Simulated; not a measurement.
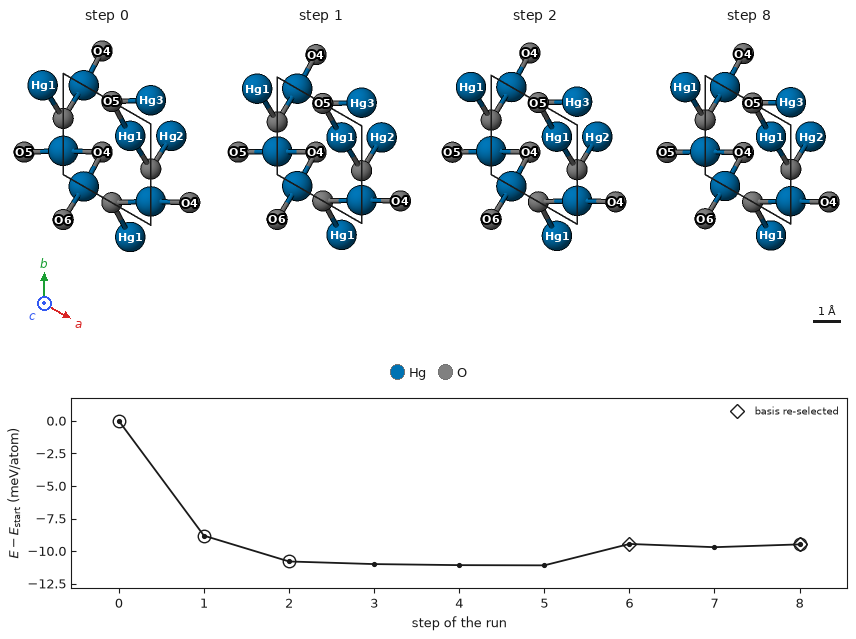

Frames of a relaxation of solid HgO (built on the database structure type), marked on the history of the run. The picture is a ball-and-stick view of the cell of the calculation, seen along the c axis.

Theory: DFT, PBE-D3(BJ), plane waves, PAW.

Input
```yaml
crystal:
  lattice:
    - [3.7473058339, 0.0, 0.0]
    - [-1.873652917, 3.2452620479, 0.0]
    - [0.0, 0.0, 8.899035]
  atoms:
    - { symbol: Hg, position: [0.765327, 0.765327, 0.0] }
    - { symbol: Hg, position: [0.234673, 0.0, 0.66666667] }
    - { symbol: Hg, position: [0.0, 0.234673, 0.33333333] }
    - { symbol: O, position: [0.444925, 0.444925, 0.5] }
    - { symbol: O, position: [0.555075, 0.0, 0.16666667] }
    - { symbol: O, position: [0.0, 0.555075, 0.83333333] }
kpoints:
  mp_grid: { grid: [12, 12, 4] }
hamiltonian:
  xc: pbe
  dispersion: d3bj
scf:
  occupations: { method: fermi_dirac, width: 0.02 }
relax:
  f_tol: 0.005
  cell: {}
```

Launched with:
```bash
dft run input.yaml --threads 4 --pin off --max-ram 5529MiB --backend cpu --events-out ev --progress --plain --runs-dir out
```

What happens along the run?

After 6 accepted moves (8 points after the start) the energy has fallen by 9.5 meV per atom. Largest force component: 0.33 eV/Å at the start, 0.00072 eV/Å at the end. The pressure goes from −3.57 to −0.01 GPa. The SCF was repeated twice at an unchanged geometry on a basis and grid sized afresh for the cell, which shifted the energy by 1.6 meV per atom at most. The largest moves relative to the cell, 0.012 Å, are those of Hg1, Hg2 and Hg3. Hg3 goes along −b. By element the largest moves are Hg 0.012 Å, O 0.006 Å. The volume changes by −5.1 %, with a = b 3.747 → 3.663 Å (−2.2 %), c 8.899 → 8.842 Å (−0.6 %). Some distances before and after: Hg1–O5 2.070 → 2.044 Å. The space group stays P3_221 (No. 154). Energy changes below include the shifts from bases selected anew. From step 0 to 1: O atoms move most (0.06 Å), volume −9.0 %, energy −8.8 meV per atom. From step 1 to 2: O atoms move most (0.03 Å), volume +4.6 %, energy −2.0 meV per atom. From step 2 to 8: O atoms move most (0.02 Å), volume −0.2 %, energy +1.3 meV per atom.

```tsv
step	E − E(0), meV/atom	largest force component, eV/Å	pressure, GPa	volume, Å³/atom	note
0	0.00	0.3279	-3.57	18.037	
1	-8.81	0.0601	2.14	16.412	
2	-10.80	0.0958	-0.53	17.161	
3	-11.00	0.0268	-0.05	17.204	
4	-11.08	0.0082	-0.01	17.201	
5	-11.09	0.0017	-0.01	17.206	
6	-9.45	0.0017	-0.16	17.206	same geometry, new basis
7	-9.70	0.0008	0.00	17.124	
8	-9.48	0.0007	-0.01	17.124	same geometry, new basis
```

Timing: the PBE-D3(BJ) relaxation behind this (6 atoms in its input) needed 42 s (wall time) on 4 threads of Arm Neoverse V2, with a peak memory of 0.57 GiB. The host was shared, and the program was a development build.
